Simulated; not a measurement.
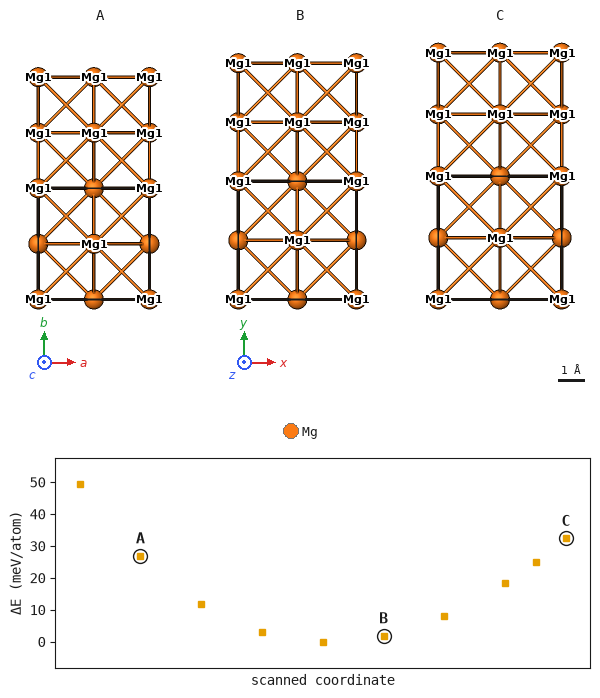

A scan of crystalline Mg (Fm-3m) along one coordinate. x, y and z are the Cartesian axes of the input. Style: ball-and-stick. Shown: the conventional cell (4 times the calculation's cell), repeated 1 × 2 × 1 with one cell outlined, along the c axis. Lengths and directions refer to the drawn axes.

These are results of an electronic-structure code, DFT PBEsol, scalar-relativistic, plane waves, PAW, not measurements. Set-up: plane-wave cutoff 420 eV; k-point mesh 18 × 18 × 18; occupations gaussian; smearing width 0.15 eV; no spin polarisation. Energies (free energies at the smearing named) are counted from the cell as listed in its source, which wasn't relaxed.

Question: What is being scanned?

Answer: The cell is strained equally along x and y, with the atoms kept at their fractional coordinates. In the frames the strain is −0.045 (A), 0.015 (B), 0.06 (C). Of the computed points the lowest is at the strain 0.00, 0.0 meV/atom. The end points stand at 49.3 meV/atom (−0.06) and 32.4 meV/atom (0.06). The curvature at zero strain, (1/V) d²E/dε², is about 160 GPa; it is C₁₁ + C₂₂ + 2C₁₂ with clamped ions. The distortion takes the space group from Fm-3m to I4/mmm. At the strain −0.06 the cell of the drawing goes a 4.489 → 4.219 Å, b 4.489 → 4.219 Å.

Time and hardware: 10 of the runs behind this (PBEsol single point) took 3.9 to 9.3 s of wall time each (median 8 s), on one thread (processor not recorded). The program was a development build.
